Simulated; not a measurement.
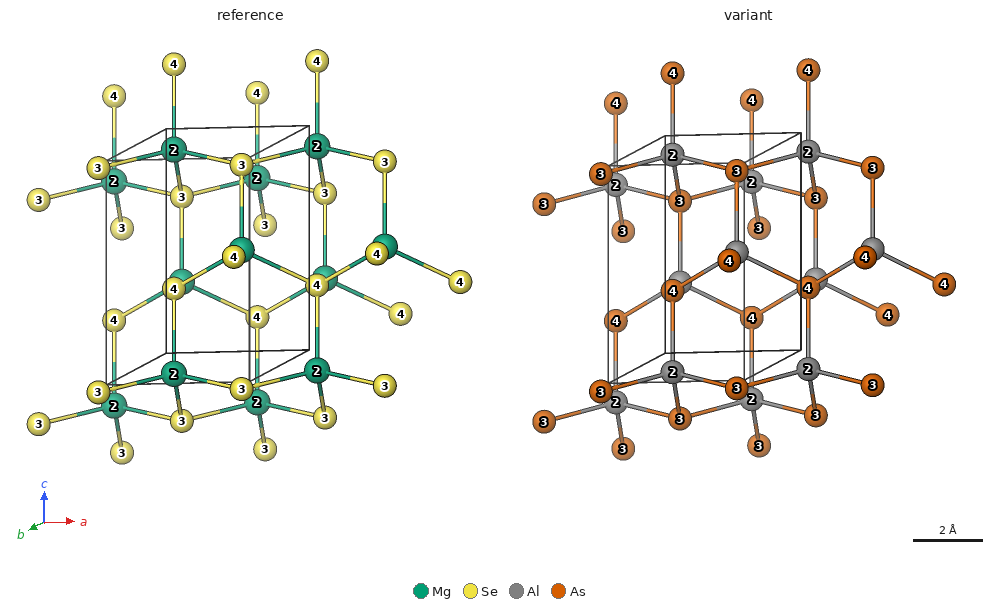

Left: a crystal of MgSe (set up in P6_3mc). Right: the same structure after one change, at the same scale. The picture is a ball-and-stick view of the cell of the calculation, repeated 2 × 2 × 1 with one cell outlined, seen from a free direction.

Computed with DFT PBEsol, scalar-relativistic, plane waves, PAW. Settings: plane-wave cutoff 420 eV; occupations gaussian; smearing width 0.02 eV; no spin polarisation. The k-mesh is chosen for each cell (6×6×4, 12×12×4).

Q: What distinguishes the right structure from the left one?

A: Every magnesium atom is replaced by aluminium and every selenium atom is replaced by arsenic, which gives AlAs. Cell and atoms are relaxed again (to zero pressure within 0.1 GPa, forces under 0.01 eV/Å).

Q: What does the change do?

A: The volume per atom goes from 26.15 to 22.83 Å³. Cell: a = b 4.220 → 4.004 Å (−5.1 %), c 6.783 → 6.577 Å (−3.0 %). Volume −12.7 %. The space group stays P6_3mc (No. 186). The gap on the k-mesh: 2.52 eV before, 1.66 eV after.

Time and hardware: of two of the runs behind this (PBEsol cell relaxation; inputs of 4 atoms), the shorter took 27 s of wall time and the longer 43 s, on one thread of Arm Neoverse V2. The hosts were shared, so the times are rough. The program was a development build.
